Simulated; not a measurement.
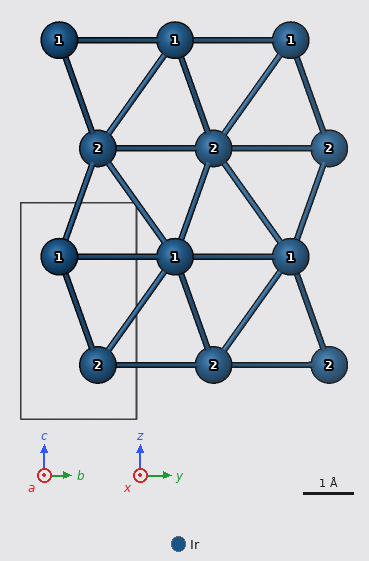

Energy scan for crystalline Ir (P6_3/mmc), in which the cell is strained in shear in the yz plane, with the atoms kept at their fractional coordinates. x, y and z are the Cartesian axes of the input. The picture shows the reference cell. A ball-and-stick model of the cell of the calculation, repeated 3 × 3 × 2 with one cell outlined, seen along the a axis.

Computed with DFT PBEsol, scalar-relativistic, plane waves, PAW. Set-up: plane-wave cutoff 420 eV; k-point mesh 24 × 24 × 14; occupations gaussian; smearing width 0.15 eV; no spin polarisation. Energies (free energies at the smearing named) are counted from the relaxed crystal.

```
Ir
1.0
     2.71906    0.00000    0.00000
    -1.35953    2.35477    0.00000
     0.00000    0.00000    4.40793
Ir
2
Direct
  0.66667 0.33333 0.75000
  0.33333 0.66667 0.25000
```

**Give the energy at each point (the strain: −0.1000, −0.0750, −0.0500, −0.0250, 0.0000, 0.0250, 0.0500, 0.0750, 0.0875, 0.1000).**

```csv
engineering shear strain,ΔE (meV/atom)
−0.1000,46.8
−0.0750,26.3
−0.0500,11.7
−0.0250,2.9
0.0000,0.0
0.0250,2.9
0.0500,11.7
0.0750,26.3
0.0875,35.8
0.1000,46.8
```

Points that are alike by symmetry were computed once.

The lowest computed point lies at the strain 0.00 (0.0 meV/atom). The distortion takes the space group from P6_3/mmc to C2/m. At the strain −0.10 the cell of the drawing goes b 2.719 → 2.722 Å, c 4.408 → 4.413 Å, α 90.0° → 95.0°.

As a plot (hollow markers are points alike by symmetry):

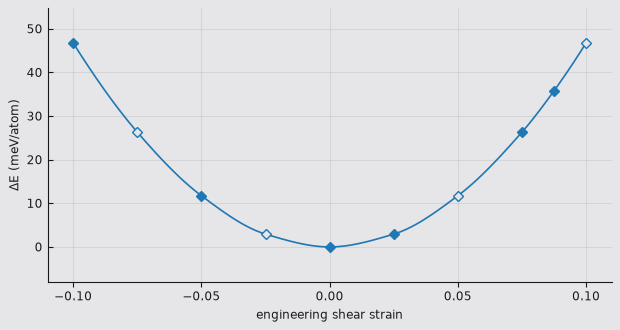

Run times: 6 of the runs behind this (PBEsol single point; inputs of 2 atoms) took 12 to 55 s of wall time each (median 37 s), on one thread of Intel Xeon Platinum 8488C (Sapphire Rapids). Launch command: `dft run input.yaml --threads 1 --pin off --max-ram 2560MiB --backend cpu --events-out ev --progress --plain --runs-dir out`. The hosts were shared, and the program was a development build.
